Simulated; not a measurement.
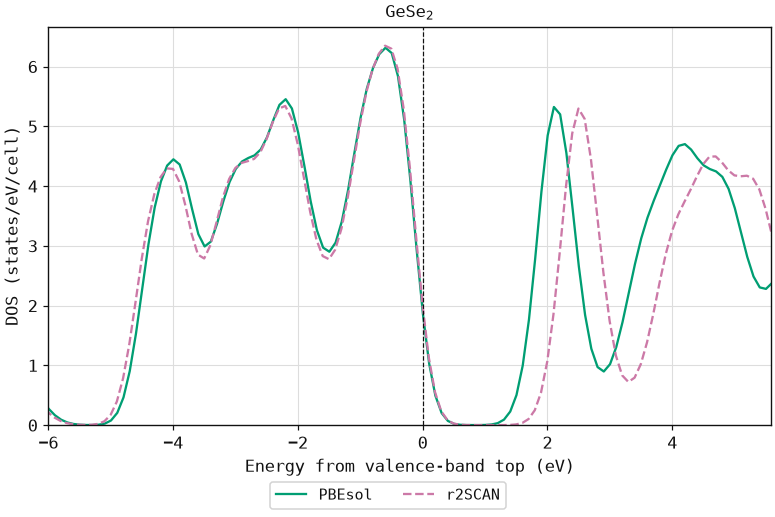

Total densities of states of GeSe₂, space group I-42d (No. 122), 6 atoms in the primitive cell (a = 5.937 Å, c = 9.571 Å (tetragonal axes)), by two methods on the same cell. The DOS curves are built from the levels of the k mesh with Gaussians 0.55 eV wide, which also blur the band edges; ripples of that width can come from the mesh. Each is counted from its own valence-band top.

### What changes from one method to the other?

PBEsol gives a gap of 1.59 eV and r2SCAN gives a gap of 1.97 eV.

Settings. PBEsol: built-in PAW, no spin polarisation, no spin-orbit coupling, 6×6×6 k mesh, 420 eV cutoff, Fermi-Dirac smearing of 0.05 eV. r2SCAN: built-in PAW, no spin polarisation, no spin-orbit coupling, 6×6×6 k mesh, 500 eV cutoff, Fermi-Dirac smearing of 0.05 eV.

Gaps are the smallest over all k points computed. Spin-orbit coupling is left out, which matters for Se and Ge. The PAW data sets were made with another functional. LDA, GGA and most meta-GGA functionals understate gaps. The cell comes from a database of computed structures, and whether it is the stable form of this composition wasn't checked.

Wall times with 6 atoms in the input: PBEsol band structure, 60 s; r2SCAN band structure, 94 s. They ran on one thread of Intel Xeon at 2.3 GHz. The times give a sense of scale, and aren't a controlled comparison. The hosts were shared, so the times are rough. The program was a development build.
